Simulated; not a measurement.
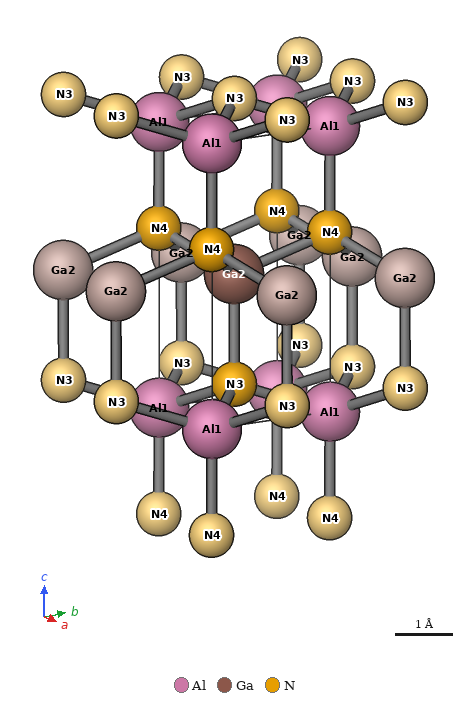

*The input geometry (ball-and-stick view of the cell of the calculation, seen slightly off an axis; neighbours outside the cell are drawn fainter; atoms are numbered from 1 in the order of the input).*

Near neighbours in the crystal (not all of them lie inside the picture): Al has 4 N at 1.89 to 1.92 Å; Ga has 4 N at 1.93 to 1.96 Å; N has 3 Al at 1.89 to 1.92 Å and 1 Ga at 1.96 Å; N has 1 Al at 1.89 Å and 3 Ga at 1.93 to 1.94 Å.

**AlGaN₂: band-structure calculation (part 1 of 2)**

The run: band-structure calculation of AlGaN₂ (4 atoms in the cell). Method and program: DFT, HSE06, plane waves, PAW, no spin polarisation (unnamed code).

The structure derives from a Materials Project entry. The geometry comes from this level: r2SCAN (a point of a series of strains). It belongs to a series of runs on one base structure; here: shear_xy strain -5.1%. Figures and captions count atoms from 1; the log counts them from 0 in places.

## The input
```yaml
crystal:
  lattice:
    - [3.1434241456, -0.0807860006, 0.0]
    - [-1.6416748015, 2.7626781653, 0.0]
    - [0.0, 0.0, 5.0929817061]
  atoms:
    - { symbol: Al, position: [-0.002067587, -2.7847e-06, 0.9993355924] }
    - { symbol: Ga, position: [0.6695662823, 0.3332657201, 0.4972943132] }
    - { symbol: "N", position: [0.6752218484, 0.3341528964, 0.1121712068] }
    - { symbol: "N", position: [-0.0093872103, -0.0007491652, 0.6275988975] }
kpoints:
  mp_grid: { grid: [6, 6, 4] }
  band_path:
    path:
      - [0.0, 0.0, 0.0]
      - [0.5, 0.0, 0.0]
      - [0.3333333333, 0.3333333333, 0.0]
      - [0.0, 0.0, 0.5]
      - [0.5, 0.0, 0.5]
      - [0.3333333333, 0.3333333333, 0.5]
    npoints: 1
hamiltonian:
  xc: hse06
scf:
  occupations: { method: fixed }
  n_extra_bands: 5
output:
  forces: true
  stress: true
  eigenvalues: true
  write_density: true
  write_potential: true
  elf: true
  volumetric_format: npy
```

Launch command:
```bash
dft run input.yaml --threads 4 --pin off --max-ram 4608MiB --backend cpu --events-out ev --progress --plain --runs-dir out
```

## The program's output
```
Warning: output.stress: scf.convergence.dr2_threshold = 1e-7 eV (the SCF's general default) is looser than the 4e-10 eV advised for a printed stress (1e-10 eV for each atom of the cell: 4). What an SCF threshold leaves in a stress goes as its square root, and in the free energy as the threshold itself, and one threshold admits the most on a small cell: of the crystals measured, under no hybrid functional and no lock of the moments, on runs that ended without the residual-converged pass, on stresses that held no estimate of that error, the worst erred by over 100 MPa in a component at 1e-7 eV an atom and by under 5 at 1e-10. Set scf.convergence.dr2_threshold to 4e-10 eV or tighter. The threshold is an SCF's pass mark: one that does not reach it within its budget of iterations ends unconverged, or closes short of it on a stop that the run arms, and scf.convergence.dr2_threshold's page says what that costs each kind of run
Warning: output.stress: scf.exx.energy_threshold = 1e-6 eV is looser than the 4e-8 eV advised for a stress under a hybrid functional (1e-8 eV for each atom of the cell: 4). Every SCF of the exchange loop can meet its threshold on dr2 while the loop round them stops early: no threshold on dr2 bounds what that leaves in the stress. Set scf.exx.energy_threshold to 4e-8 eV or tighter. The threshold is the loop's pass mark: a loop that does not reach it within its budget of cycles ends unconverged, and scf.exx.energy_threshold's page has the law
scf.n_extra_bands = 5 over 13 filled bands (N_el = 26.0): the run solves 18 bands
Engine: dft, x86_64-unknown-linux-gnu
Pseudopotentials: kind: paw
Pseudopotential: Al, paw, valence charge 3, recommended cutoff 420 eV (normal), Al.paw
Pseudopotential: Ga, paw, valence charge 13, recommended cutoff 420 eV (normal), Ga.paw
Pseudopotential: N, paw, valence charge 5, recommended cutoff 420 eV (normal), N.paw
Functional definition: HSE06
  parameter a = 0.25
  parameter omega = 0.11/bohr
  exchange = pbe_x - a*pbe_x_sr(omega) + a*exact_x_sr(omega)
  correlation = pbe_c
davidson cushion auto → on  (no smearing: the cushion is to keep the highest requested band from converging to the state above it; pin scf.eigensolver.cushion to override)
Crystal: 4 atoms, lattice volume = 43.553 Å³
Basis set: ecut = 420 eV, 851 PW (Γ), exchange–correlation on 48×48×72 points (8 copies of the dense FFT grid, shifted against one another)
Bands: 18, of which v1, the nominal top of the filled ones, is band 13 counted from 1 (12 counted from 0)
Symmetry: 1 space group operations
Space group: P1 (ITA 1), of the structure as read, at distance tolerance 3.5e-5 Å
k-points: 76 of 144 (time reversal used)
Non-local potential: Al, projectors of the file, l = 0: 2, l = 1: 2, l = 2: 1
Non-local potential: Ga, projectors of the file, l = 0: 2, l = 1: 2, l = 2: 3, l = 3: 1
Non-local potential: N, projectors of the file, l = 0: 2, l = 1: 2, l = 2: 1
PAW form: soft (Blöchl's): semilocal exchange-correlation on the pseudo side does not see the compensation charge
PAW frozen core: Al, regenerated for the run's functional, and the local potential with it (the file was generated under x = pbe(κ = 0.804, μ = 0.2195149727645171), c = pbe(β = 0.06672455060314922))
PAW frozen core: Ga, regenerated for the run's functional, and the local potential with it (the file was generated under x = pbe(κ = 0.804, μ = 0.2195149727645171), c = pbe(β = 0.06672455060314922))
PAW frozen core: N, regenerated for the run's functional, and the local potential with it (the file was generated under x = pbe(κ = 0.804, μ = 0.2195149727645171), c = pbe(β = 0.06672455060314922))
PAW one-centre angular grid: Al, 110 points (default); XC on 64 Gauss nodes
PAW one-centre angular grid: Ga, 590 points (default); XC on 64 Gauss nodes
PAW one-centre angular grid: N, 110 points (default); XC on 64 Gauss nodes
Initial density: superposition of atomic densities (neutral atoms: chi_scale 0, normalization atom), corrected by the library's trained network
Initial wavefunctions: pseudopotential atomic-orbital guess
Functional: x = pbe(κ = 0.804, μ = 0.2195149727645171), c = pbe(β = 0.06672455060314922), warm-up for x = pbe(κ = 0.804, μ = 0.2195149727645171) + 0.25 (exact − pbe) at short range (hse, ω = 0.20786987370883472 Å⁻¹), c = pbe(β = 0.06672455060314922); HSE06 as pw.x's `hse` composes it (authors' and Libxc's form: `xc: wpbeh`)
SCF iter   1: F=—  HF=-5092.070042 eV  |F-HF|=—  |Δ(HF+E_count)|=         —  Δρ=1.83e-3  dr2=3.47e-3  ethr=1.77e-3  ⟨swp⟩=7.8  Hψ=6906  notcnv=0
preconditioner: auto → none  [insulator: Δε(μ)=2.719 eV  Ē_g=16.269 eV  n_scr=10 (ndim 8)  ℏωp=28.7 eV  f_vac=0.000]
SCF iter   2: F=—  HF=-5092.069923 eV  |F-HF|=—  |Δ(HF+E_count)|=   1.18e-4  Δρ=1.90e-3  dr2=1.42e-3  ethr=1.34e-5  ⟨swp⟩=4.7  Hψ=4498  notcnv=0
iter 3 solved again at ethr=3.51e-7 eV; its pass at ethr=5.46e-6 eV (dr2=9.13e-5 eV) is discarded
SCF iter   3: F=-5092.069668 eV  HF=-5092.069660 eV  |F-HF|=8.08e-6  |Δ(HF+E_count)|=   2.64e-4  Δρ=5.16e-4  dr2=9.08e-5  ethr=3.51e-7  ⟨swp⟩=2.7  Hψ=6639  notcnv=0
SCF 1 stopped early in 3 iterations: F = -5092.069668 eV  dr2 = 9.08e-5
  greatest PAW one-centre occupation: 0.995 electrons in one spin orbital (limit 2), on the Ga atom at site 1 (counted from 0), in its partial waves of l = 2
Initial density: handed on by an earlier stage of this run
Initial wavefunctions: those handed on with the density
Functional: x = pbe(κ = 0.804, μ = 0.2195149727645171) + 0.25 (exact − pbe) at short range (hse, ω = 0.20786987370883472 Å⁻¹), c = pbe(β = 0.06672455060314922); HSE06 as pw.x's `hse` composes it (authors' and Libxc's form: `xc: wpbeh`)
Exchange kernel: α = 0.2500, screened, ω = 0.2079 Å⁻¹, Wigner–Seitz truncation, v(0) = 1043.7019 eV·Å³, q-mesh 6×6×4, nearest image of the exchange supercell L = 18.44 Å, pair-density grid 15×15×24, without the augmentation charges, whose exchange is taken in its separable form by FFT convolution over the k-point mesh (sized by the pseudopotential files, 18×20×36 at the most), smooth part of the exact exchange by density-matrix convolution
Frozen-core exchange: fock
SCF iter   1: F=—  HF=-5093.048880 eV  |F-HF|=—  |Δ(HF+E_count)|=         —  Δρ=1.33e-2  dr2=3.15e-2  ethr=3.49e-6  ⟨swp⟩=7.8  Hψ=7626  notcnv=0
preconditioner: auto → none  [insulator: Δε(μ)=3.975 eV  Ē_g=19.038 eV  n_scr=10 (ndim 8)  ℏωp=28.7 eV  f_vac=0.000]
SCF iter   2: F=—  HF=-5093.033657 eV  |F-HF|=—  |Δ(HF+E_count)|=   1.52e-2  Δρ=3.60e-3  dr2=3.90e-3  ethr=3.49e-6  ⟨swp⟩=4.0  Hψ=5672  notcnv=0
SCF iter   3: F=—  HF=-5093.044017 eV  |F-HF|=—  |Δ(HF+E_count)|=   1.04e-2  Δρ=3.30e-3  dr2=1.87e-3  ethr=3.49e-6  ⟨swp⟩=4.0  Hψ=5199  notcnv=0
SCF iter   4: F=—  HF=-5093.043620 eV  |F-HF|=—  |Δ(HF+E_count)|=   3.97e-4  Δρ=1.08e-3  dr2=2.75e-4  ethr=3.49e-6  ⟨swp⟩=3.0  Hψ=3399  notcnv=0
SCF iter   5: F=—  HF=-5093.043608 eV  |F-HF|=—  |Δ(HF+E_count)|=   1.14e-5  Δρ=2.22e-4  dr2=3.18e-5  ethr=6.65e-7  ⟨swp⟩=3.0  Hψ=3585  notcnv=0
SCF iter   6: F=—  HF=-5093.043770 eV  |F-HF|=—  |Δ(HF+E_count)|=   1.62e-4  Δρ=1.96e-4  dr2=7.64e-6  ethr=7.33e-8  ⟨swp⟩=4.3  Hψ=5121  notcnv=0
SCF iter   7: F=-5093.043766 eV  HF=-5093.043765 eV  |F-HF|=5.34e-7  |Δ(HF+E_count)|=   5.19e-6  Δρ=3.01e-5  dr2=4.44e-7  ethr=2.84e-8  ⟨swp⟩=4.0  Hψ=4050  notcnv=0
SCF 2 stopped early in 7 iterations: F = -5093.043766 eV  dr2 = 4.44e-7
  Residual-converged pass: ⟨swp⟩=3.1  Hψ=3433  notcnv=0  max |occ|·‖R‖ = 6.5e-6 eV (tolerance 6.7e-6 eV)  dr2=4.48e-7  dr2_onsite=5.89e-8  max |Δocc| = 0.0e0
  greatest PAW one-centre occupation: 0.996 electrons in one spin orbital (limit 2), on the Ga atom at site 1 (counted from 0), in its partial waves of l = 2
hybrid outer 1: dexx = +1.142e-2 eV, tail = 3.03e-5 eV
Exchange kernel: α = 0.2500, screened, ω = 0.2079 Å⁻¹, Wigner–Seitz truncation, v(0) = 1043.7019 eV·Å³, q-mesh 6×6×4, nearest image of the exchange supercell L = 18.44 Å, pair-density grid 15×15×24, without the augmentation charges, whose exchange is taken in its separable form by FFT convolution over the k-point mesh (sized by the pseudopotential files, 18×20×36 at the most), smooth part of the exact exchange by density-matrix convolution
Frozen-core exchange: fock
SCF iter   1: F=—  HF=-5093.043499 eV  |F-HF|=—  |Δ(HF+E_count)|=         —  Δρ=6.41e-5  dr2=1.85e-6  ethr=5.82e-7  ⟨swp⟩=3.2  Hψ=3393  notcnv=0
preconditioner: auto → none  [insulator: Δε(μ)=4.017 eV  Ē_g=18.921 eV  n_scr=10 (ndim 8)  ℏωp=28.7 eV  f_vac=0.000]
SCF iter   2: F=—  HF=-5093.043499 eV  |F-HF|=—  |Δ(HF+E_count)|=   9.87e-8  Δρ=1.21e-5  dr2=8.60e-8  ethr=6.62e-9  ⟨swp⟩=4.4  Hψ=5012  notcnv=0
SCF iter   3: F=—  HF=-5093.043499 eV  |F-HF|=—  |Δ(HF+E_count)|=   4.93e-7  Δρ=1.12e-5  dr2=4.38e-8  ethr=1.38e-10  ⟨swp⟩=5.2  Hψ=5011  notcnv=0  defer=12
SCF iter   4: F=—  HF=-5093.043499 eV  |F-HF|=—  |Δ(HF+E_count)|=   9.43e-9  Δρ=1.82e-6  dr2=2.05e-9  ethr=1.38e-10  ⟨swp⟩=3.0  Hψ=3667  notcnv=0
SCF iter   5: F=-5093.043499 eV  HF=-5093.043499 eV  |F-HF|=1.48e-9  |Δ(HF+E_count)|=   8.75e-9  Δρ=1.81e-6  dr2=1.60e-9  ethr=3.22e-12  ⟨swp⟩=5.6  Hψ=5154  notcnv=0  defer=30
SCF 3 converged in 5 iterations: F = -5093.043499 eV  dr2 = 1.60e-9
  Residual-converged pass: ⟨swp⟩=2.3  Hψ=2682  notcnv=0  max |occ|·‖R‖ = 6.2e-7 eV (tolerance 6.3e-7 eV)  dr2=1.60e-9  dr2_onsite=4.71e-10  max |Δocc| = 0.0e0
```

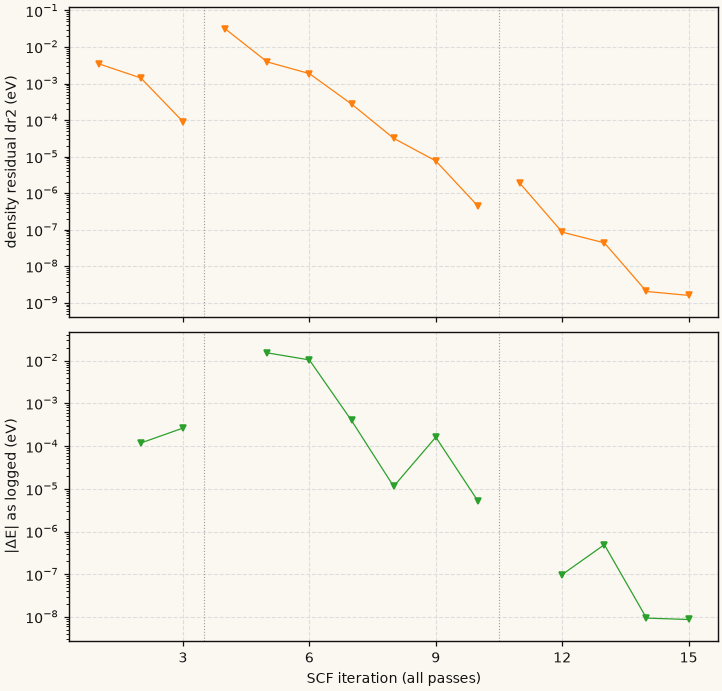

*Convergence of the self-consistent field: density residual dr2 and size of the energy change against the SCF iteration. The run starts with a semilocal functional; after that each stretch between dotted lines is one SCF of the hybrid functional between two exact rebuilds of the exchange operator by the outer loop. Early passes are stopped at a loose threshold.*

The passes take 3, 7 and 5 iterations.

```
hybrid outer 2: dexx = +4.999e-7 eV, tail = 1.72e-8 eV, Δε = 2.25e-3 eV (about 6.18e-5 eV left of the loop's levels), ΔF = 1.40e-3 eV/Å (tail 4.69e-4)
NSCF: frozen V_eff on 6 k-points
hybrid SCF converged: 2 outer / 12 inner (+3 warm-up), last move |dexx| = 5.00e-7 eV, tail = 1.72e-8 eV
Stability not checked: this state was not tested for a lower state beside it, because the functional holds exact exchange (a hybrid, or Hartree-Fock), whose exchange loop this test does not read (fock_operator; see scf.lower_state_search)
Free energy (F): -5093.043499 eV
Frozen-core exchange: fock
Harris-Foulkes:  -5093.043499 eV  (|F-HF|=1.48e-9)
Internal energy: -5093.043499 eV  (E = F + TS)
E sigma→0 (E₀):  -5093.043499 eV
Fermi energy:    7.893920 eV
--- Per-component energies (eV) ---
  E_band       = -49.113218
  E_kinetic    = 406.946520
  E_local      = -2560.058203  (includes V_loc(G=0)·N_el)
  E_nonlocal   = 529.068218
  E_hartree    = 1168.611120
  E_xc         = -186.270815
  E_vxc        = -194.231690  (∫ρ·V_xc dr)
  E_exx        = -79.967707  (= α·E_x^exact, valence–valence)
  E_paw        = -2682.593913  (= ΣΔE_a)
  E_vpaw       = -408.124453  (= ΣTr[D̂ρ^β])
  E_aug_tail   = 0.000120  (compensation charges beyond the density's cutoff)
  E_ewald      = -1688.801943
  E_core_change = 0.023105  (= ΣΔE_core)
  E_smearing   = -0.000000  (= −TS)
  E_closure    = -0.000000  (closes the sum)
  Σ components = -5093.043499   (vs F -5093.043499, Δ=9.09e-13)
```

Time and hardware: the HSE06 single point behind this (4 atoms in its input) took 96 s on 4 threads of Intel Xeon at 2.7 GHz, with a peak memory of 1.9 GiB. The host was shared, and the unnamed code was a development build.
